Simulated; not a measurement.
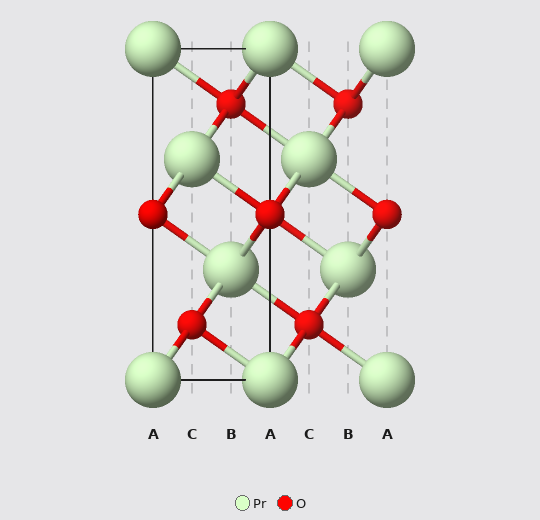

Projection along an edge of the hexagonal mesh, stacking direction [111] upwards. The dashed lines mark the three columns A (0, 0), B (1/3, 2/3) and C (2/3, 1/3). The box is the hexagonal cell of the face-centred cubic lattice. The sequence starts with the first layer at or above the cell's origin.

PrO (space group Fm-3m, No. 225): the input geometry of an electronic-structure calculation (not necessarily at equilibrium).

Read off the stacking sequence over one period.

Answer. Pr(A) – O(C) – Pr(B) – O(A) – Pr(C) – O(B) (six layers in 8.80 Å).

How are the O layers alone stacked?

Answer. O layers alone: CAB, the cubic close-packed type.

Which positions between or in the O layers do the other atoms fill?

Answer. Pr: three octahedral sites (per hexagonal cell).

Heights of the layers:

```
layer  atoms (column)  height (Å)  to next (Å)
    1           Pr(A)        0.00         1.47
    2            O(C)        1.47         1.47
    3           Pr(B)        2.93         1.47
    4            O(A)        4.40         1.47
    5           Pr(C)        5.86         1.47
    6            O(B)        7.33         1.47
```

Cost: the run behind this (2 atoms in its input) took 20 min on one thread of Arm Neoverse V2. The command was `dft run input.yaml --threads 1 --pin off --max-ram 3072MiB --backend cpu --events-out ev --progress --plain --runs-dir out`. The host was shared, and the program was a development build.
